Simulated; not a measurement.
## Run report: TiO2, geometry relaxation (part 2 of 2)

Continued. System: TiO2 (6 atoms in the cell). Method: DFT, r2SCAN, plane waves, PAW, no spin polarisation; cutoff 500 eV, 6×6×6 k-mesh, Fermi–Dirac smearing of 0.02 eV. The structure derives from a Materials Project entry. The geometry comes from this level: PBE.

Geometry of the input (Å; fractional positions):
```
2.6861  -2.6862  -0.0196
2.6861  2.6862  -0.0196
-2.6488  0.0000  4.8695
Ti 0.1251  0.8749  0.2500
Ti 0.8749  0.1251  0.7500
O  0.3314  0.0816  0.6629
O  0.6686  0.9184  0.3371
O  0.9184  0.6686  0.8371
O  0.0816  0.3314  0.1629
```

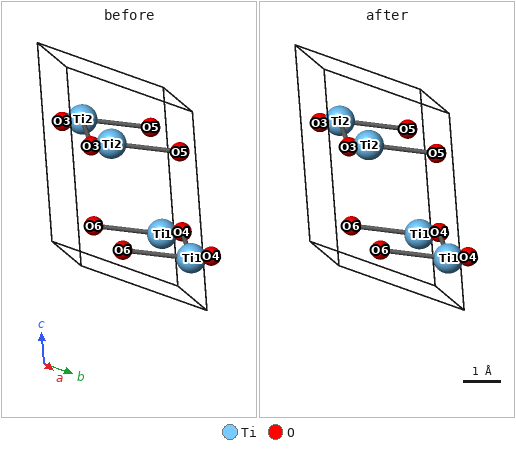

**Figure 1.** Before (left) and after (right) the relaxation, at one scale (ball-and-stick view of the cell of the calculation, repeated 2 × 1 × 1, seen slightly off an axis). The largest moves relative to the cell, 0.008 Å, are those of O3, O4, O5 and O6. By element the largest moves are O 0.008 Å, Ti 0.001 Å. The drawn cell changes as follows: a = b 3.799 → 3.778 Å (−0.6 %), c 5.543 → 5.486 Å (−1.0 %), α 110.0° → 110.1°, β 110.0° → 110.1°; the volume changes by −2.3 %. Among the contacts that change: Ti1–O3 2.003 → 1.986 Å, Ti1–O4 1.946 → 1.933 Å. The space group stays I4_1/amd (No. 141). Over 4 geometry steps the energy falls by 4.0 meV per atom. The largest force component goes from 0.087 to 0.0014 eV/Å. Pressure: −4.66 GPa at the start and 0.01 GPa at the end. A last SCF at the same geometry on a re-selected plane-wave basis shifts the energy by +0.2 meV per atom. (Atoms are counted from 1 in the order of the input.)

```
basis re-selected at this cell: Δ(F+E_penalty+E_count) = +1.001e-3 eV, ΔP = +0.010 GPa vs the last step (what re-selecting the basis moved, of the pressure what is left beyond the Pulay correction that the steps carried, after the strain that the cell walked since its last selection, with what the two solves' SCF thresholds leave and, on support functions, any second-order correction that the steps lacked; it is no measure of the basis error at this ecutwfc). This SCF's stress stands 1.99e-2 GPa from its target on what of the cell is left free (relax.cell.stress_tol is 5.00e-2 GPa) and its largest allowed force component is 1.38e-3 eV/Å (relax.f_tol is 5.00e-3 eV/Å): within both
SCF converged after 6 iterations
Free energy (F): -7292.663334 eV
Harris-Foulkes:  -7292.663334 eV  (|F-HF|=7.28e-12)
Internal energy: -7292.663334 eV  (E = F + TS)
E sigma→0 (E₀):  -7292.663334 eV
Fermi energy:    8.167758 eV
--- Per-component energies (eV) ---
  E_band       = -507.906182
  E_kinetic    = 1251.731286
  E_local      = -3571.343828  (includes V_loc(G=0)·N_el)
  E_nonlocal   = 191.965184
  E_hartree    = 1382.764419
  E_xc         = -482.717132
  E_vxc        = -693.321218  (∫ρ·V_xc dr)
  E_paw        = -2747.619891  (= ΣΔE_a)
  E_vpaw       = -498.332708  (= ΣTr[D̂ρ^β])
  E_aug_tail   = 0.004417  (compensation charges beyond the density's cutoff)
  E_vtau       = 45.861875  (kinetic-family band-sum trace: ∫τ·v_τ [+ j·A + Jᵃ·Aᵃ] dr)
  E_ewald      = -3316.813109
  E_core_change = -0.634678  (= ΣΔE_core)
  E_smearing   = -0.000000  (= −TS)
  E_closure    = -0.000000  (closes the sum)
  Σ components = -7292.663334   (vs F -7292.663334, Δ=0.00e0)
--- Forces (eV/Å), atoms counted from 1 ---
  atom   1  Ti    -0.00000000     0.00009290     0.00000000
  atom   2  Ti     0.00000000    -0.00009290     0.00000000
  atom   3  O     -0.00010696     0.00006889     0.00138031
  atom   4  O      0.00010696    -0.00006889    -0.00138031
  atom   5  O      0.00010696     0.00006889    -0.00138031
  atom   6  O     -0.00010696    -0.00006889     0.00138031
  max |Σ_I F_I| component: 0.00e0 eV/Å
--- Stress (GPa, compression-positive) ---
        0.008010       0.000000      -0.000594
        0.000000       0.008014       0.000000
       -0.000594       0.000000       0.019847
  P = ⅓ Tr σ = 0.0120 GPa (0.120 kbar)
--- Band table (eV; the first three rows and the last of 68) ---
  k-point 0: bands = ["-51.6884", "-51.6297", "-27.0870", "-26.8463", "-26.8463", "-26.7775", "-26.7775", "-26.6916", "-11.7593", "-10.7471", "-10.6223", "-10.2698", "2.8462", "3.0241", "3.0241", "3.3868", "4.8209", "4.8209", "4.8563", "6.0907", "6.1224", "6.1224", "6.4394", "6.4394", "9.4432", "10.1555", "11.3578", "11.3578", "11.3579", "11.3579"]
  k-point 1: bands = ["-51.6845", "-51.6336", "-27.0614", "-26.8531", "-26.8531", "-26.7707", "-26.7707", "-26.7190", "-11.6815", "-10.7508", "-10.6669", "-10.3101", "2.9300", "3.0451", "3.0451", "3.2585", "4.8267", "4.8267", "5.0798", "5.9231", "5.9421", "5.9421", "6.5863", "6.5863", "9.4881", "10.1047", "11.2180", "11.2180", "11.5003", "11.5003"]
  k-point 2: bands = ["-51.6738", "-51.6444", "-26.9908", "-26.8640", "-26.8640", "-26.7932", "-26.7597", "-26.7597", "-11.4702", "-10.9122", "-10.6363", "-10.4123", "3.0750", "3.0887", "3.0887", "3.1223", "4.8405", "4.8405", "5.3964", "5.6419", "5.7164", "5.7164", "6.7395", "6.7395", "9.6127", "9.9684", "11.1303", "11.1303", "11.5950", "11.5950"]
  k-point 67: bands = ["-51.6546", "-51.6546", "-27.0530", "-27.0530", "-26.9042", "-26.9042", "-26.7282", "-26.7282", "-10.3848", "-10.3848", "-10.0511", "-10.0511", "2.4182", "2.4182", "2.5870", "2.5870", "3.0776", "3.0776", "4.2042", "4.2042", "4.8394", "4.8394", "6.8633", "6.8633", "10.6258", "10.6258", "11.0936", "11.0936", "12.2113", "12.2113"]
--- Relaxed structure (5 steps of the walk, 5 accepted, 1 SCFs on fresh bases) ---
  F+E_penalty+E_count = -7292.66333379 eV   max|allowed force component| = 1.380e-3 eV/Å   (the final SCF, on the basis selected at the relaxed cell)
  cell:  # Å, volume = 68.3903 Å³
    - [2.671205748808177, -2.671280575105048, -0.01997620409939921]
    - [2.671205748808177, 2.671280575105048, -0.0199762040993992]
    - [-2.6352886453054154, 5.994127212798239e-18, 4.811934339603685]
  atoms:
    - { symbol: Ti, position: [0.12500757935893497, 0.8749924206410651, 0.25] }
    - { symbol: Ti, position: [0.8749924206410651, 0.12500757935893506, 0.7500000000000002] }
    - { symbol: O, position: [0.33225330132758313, 0.08225995123249544, 0.6645086416147056] }
    - { symbol: O, position: [0.6677466986724169, 0.9177400487675046, 0.3354913583852944] }
    - { symbol: O, position: [0.9177400487675045, 0.6677466986724168, 0.8354913583852945] }
    - { symbol: O, position: [0.08225995123249556, 0.33225330132758324, 0.16450864161470563] }
```

### File rho_z.tsv
```
# z_ang	rho[e/angstrom^3]
# format = dft-planar-average/11
# lattice	2.671205749	-2.671280575	-0.019976204
# lattice	2.671205749	2.671280575	-0.019976204
# lattice	-2.635288645	0.000000000	4.811934340
# sites	6
# site	22	2.012383587	2.003419938	1.183007381
# site	22	0.694739265	-2.003419938	3.588974551
# site	8	-0.643921895	-0.667802380	3.189291550
# site	8	3.351044747	0.667802380	1.582690381
# site	8	2.033400424	-0.667802380	3.988657551
# site	8	0.673722428	0.667802380	0.783324380
0.000000	1.999036e-1
0.121918	2.118668e-1
0.243835	2.501021e-1
0.365753	3.194110e-1
0.487671	4.231561e-1
0.609589	5.598590e-1
0.731506	7.211508e-1
0.853424	8.916788e-1
0.975342	1.049235e0
1.097259	1.170607e0
1.219177	1.244297e0
1.341095	1.273509e0
1.463013	1.263983e0
1.584930	1.213458e0
1.706848	1.115566e0
1.828766	9.736504e-1
1.950683	8.065035e-1
2.072601	6.382258e-1
2.194519	4.877445e-1
2.316437	3.669214e-1
2.438354	2.805869e-1
2.560272	2.274097e-1
2.682190	2.028516e-1
2.804108	2.028516e-1
2.926025	2.274097e-1
3.047943	2.805869e-1
3.169861	3.669214e-1
3.291778	4.877445e-1
3.413696	6.382258e-1
3.535614	8.065035e-1
3.657532	9.736504e-1
3.779449	1.115566e0
3.901367	1.213458e0
4.023285	1.263983e0
4.145202	1.273509e0
4.267120	1.244297e0
4.389038	1.170607e0
4.510956	1.049235e0
4.632873	8.916788e-1
4.754791	7.211508e-1
4.876709	5.598590e-1
4.998626	4.231561e-1
5.120544	3.194110e-1
5.242462	2.501021e-1
5.364380	2.118668e-1
```

### Trajectory as extended XYZ (Å, eV, eV/Å), 6 frames, from step=1 to step=6
```
6
Lattice="2.6861 -2.6862 -0.0196 2.6861 2.6862 -0.0196 -2.6488 0.0000 4.8695" Properties=species:S:1:pos:R:3:forces:R:3 step=1 energy=-7292.64055 pressure_GPa=-4.66
Ti    2.0239    2.0141    1.1978    0.0000   0.0004   0.0000
Ti    0.6995   -2.0141    3.6326    0.0000  -0.0004   0.0000
O    -0.6465   -0.6710    3.2200   -0.0009  -0.0005  -0.0866
O     3.3699    0.6710    1.6104    0.0009   0.0005   0.0866
O     2.0455   -0.6710    4.0451    0.0009  -0.0005   0.0866
O     0.6779    0.6710    0.7852   -0.0009   0.0005  -0.0866
6
Lattice="2.6738 -2.6739 -0.0197 2.6738 2.6739 -0.0197 -2.6372 0.0000 4.8353" Properties=species:S:1:pos:R:3:forces:R:3 step=2 energy=-7292.66208 pressure_GPa=-1.33
Ti    2.0145    2.0049    1.1891    0.0000   0.0006   0.0000
Ti    0.6959   -2.0049    3.6068    0.0000  -0.0006   0.0000
O    -0.6439   -0.6679    3.2007    0.0001  -0.0010  -0.0194
O     3.3543    0.6679    1.5953   -0.0001   0.0010   0.0194
O     2.0357   -0.6679    4.0129   -0.0001  -0.0010   0.0194
O     0.6747    0.6679    0.7830    0.0001   0.0010  -0.0194
6
Lattice="2.6695 -2.6696 -0.0197 2.6695 2.6696 -0.0197 -2.6331 0.0000 4.8179" Properties=species:S:1:pos:R:3:forces:R:3 step=3 energy=-7292.66427 pressure_GPa=0.07
Ti    2.0112    2.0019    1.1848    0.0000   0.0004   0.0000
Ti    0.6947   -2.0019    3.5937    0.0000  -0.0004   0.0000
O    -0.6430   -0.6670    3.1916   -0.0009   0.0002   0.0041
O     3.3489    0.6670    1.5868    0.0009  -0.0002  -0.0041
O     2.0324   -0.6670    3.9957    0.0009   0.0002  -0.0041
O     0.6736    0.6670    0.7827   -0.0009  -0.0002   0.0041
6
Lattice="2.6713 -2.6714 -0.0200 2.6713 2.6714 -0.0200 -2.6353 0.0000 4.8122" Properties=species:S:1:pos:R:3:forces:R:3 step=4 energy=-7292.66432 pressure_GPa=0.01
Ti    2.0124    2.0035    1.1831    0.0000   0.0001   0.0000
Ti    0.6948   -2.0035    3.5892    0.0000  -0.0001   0.0000
O    -0.6439   -0.6678    3.1888    0.0002  -0.0001   0.0105
O     3.3512    0.6678    1.5834   -0.0002   0.0001  -0.0105
O     2.0335   -0.6678    3.9895   -0.0002  -0.0001  -0.0105
O     0.6737    0.6678    0.7827    0.0002   0.0001   0.0105
6
Lattice="2.6712 -2.6713 -0.0200 2.6712 2.6713 -0.0200 -2.6353 0.0000 4.8119" Properties=species:S:1:pos:R:3:forces:R:3 step=5 energy=-7292.66434 pressure_GPa=0.00
Ti    2.0124    2.0034    1.1830    0.0000   0.0001   0.0000
Ti    0.6947   -2.0034    3.5890    0.0000  -0.0001   0.0000
O    -0.6439   -0.6678    3.1893   -0.0001   0.0001   0.0012
O     3.3510    0.6678    1.5827    0.0001  -0.0001  -0.0012
O     2.0334   -0.6678    3.9887    0.0001   0.0001  -0.0012
O     0.6737    0.6678    0.7833   -0.0001  -0.0001   0.0012
6
Lattice="2.6712 -2.6713 -0.0200 2.6712 2.6713 -0.0200 -2.6353 0.0000 4.8119" Properties=species:S:1:pos:R:3:forces:R:3 step=6 energy=-7292.66333 pressure_GPa=0.01
Ti    2.0124    2.0034    1.1830    0.0000   0.0001   0.0000
Ti    0.6947   -2.0034    3.5890    0.0000  -0.0001   0.0000
O    -0.6439   -0.6678    3.1893   -0.0001   0.0001   0.0014
O     3.3510    0.6678    1.5827    0.0001  -0.0001  -0.0014
O     2.0334   -0.6678    3.9887    0.0001   0.0001  -0.0014
O     0.6737    0.6678    0.7833   -0.0001  -0.0001   0.0014
```

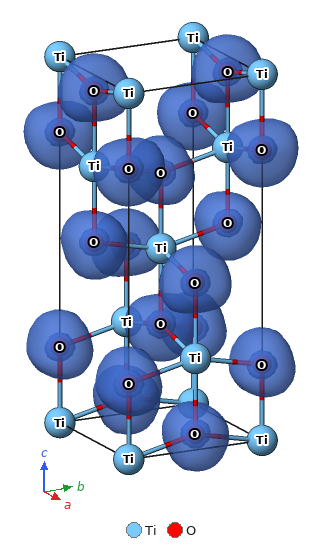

**Figure 2.** Isosurface of the electron localisation function at 0.7 (blue), seen at an oblique angle. Only the valence region is drawn (cores and ρ < 0.01 e/Å³ removed). Sticks mark near contacts. The outline is the cell set on symmetry axes. Profiles from the grid: Ti–O (1.93 Å): the ELF is about 0.20 at the midpoint. Ti–O (1.99 Å): the ELF is about 0.20 at the midpoint. In a PAW calculation such maps are meaningful between the atoms, not at the nuclei.

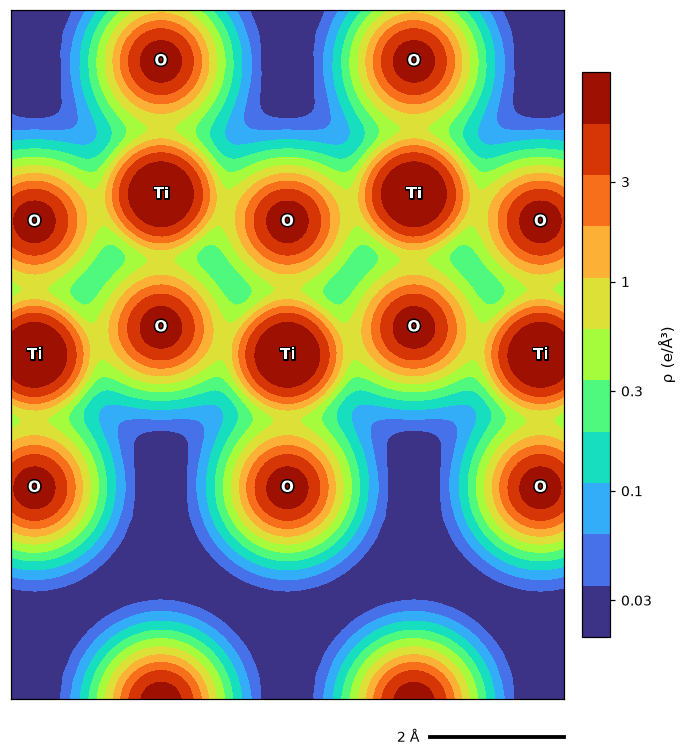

**Figure 3.** Valence electron density on the (010) plane of the conventional cell. Atoms in the plane: Ti and O. Ti–O (1.93 Å): ρ is about 0.74 e/Å³ halfway. Ti–O (1.99 Å): ρ is about 0.66 e/Å³ halfway. Away from the nuclei the density in this plane falls to 0.02 e/Å³ at its lowest.

Run time: the r2SCAN relaxation behind this (6 atoms in its input) took 12 s of wall time on 4 threads of Intel Xeon 6975P-C (Granite Rapids), with a peak memory of 0.71 GiB. Launch command: `dft run input.yaml --threads 4 --pin off --max-ram 6451MiB --backend cpu --events-out ev --progress --plain --runs-dir out`. The host was shared with other jobs. The program was a development build.
